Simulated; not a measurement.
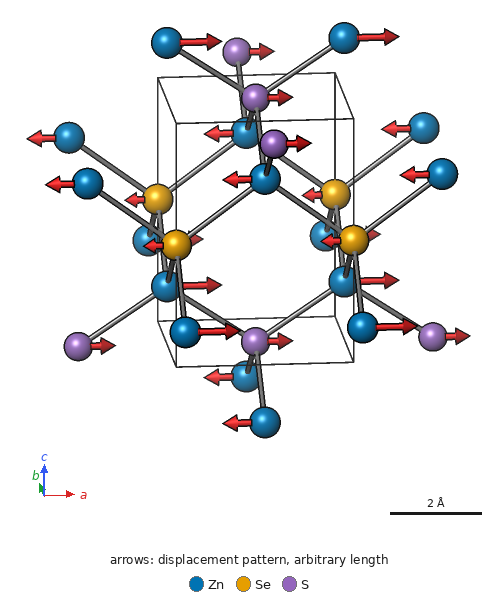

The lowest optical mode of solid Zn2SeS, space group P-4m2 (No. 115), at the zone centre. The red arrows are the displacements of the atoms (eigenvector over the root of the mass), of arbitrary overall length and sign. Style: ball-and-stick. Shown: the cell of the calculation, from a free direction.

Computed with DFT PBE, scalar-relativistic, plane waves, PAW. Set-up: plane-wave cutoff 420 eV; k-point mesh 8 × 8 × 6; occupations fixed; no spin polarisation.

Frequencies are those without the non-analytic (LO–TO) term.

**Is this crystal at a minimum with respect to the drawn distortion?**

Yes: this softest mode has a real frequency, and so have all others here. That speaks for this wave vector alone: the rest of the zone isn't judged here. This is the E mode (doubly degenerate; one member of the set is drawn) at 78 cm⁻¹, the lowest optical level, infrared- and Raman-active by symmetry. All motion is along a; it mainly bends the Se–Zn, S–Zn bonds; the kinetic energy is shared as Zn 76 %, Se 15 %, S 9 %. Its infrared intensity is 0.0053 (D/Å)²/amu for the set.

The PBE phonon run behind this took 15 min on one thread of AMD EPYC 7R43 (Zen 3), with a peak memory of 2.1 GiB. Command: `dft run input.yaml --threads 1 --pin off --max-ram 2560MiB --backend cpu --events-out ev --progress --plain --runs-dir out`. The host was shared, and the program was a development build.
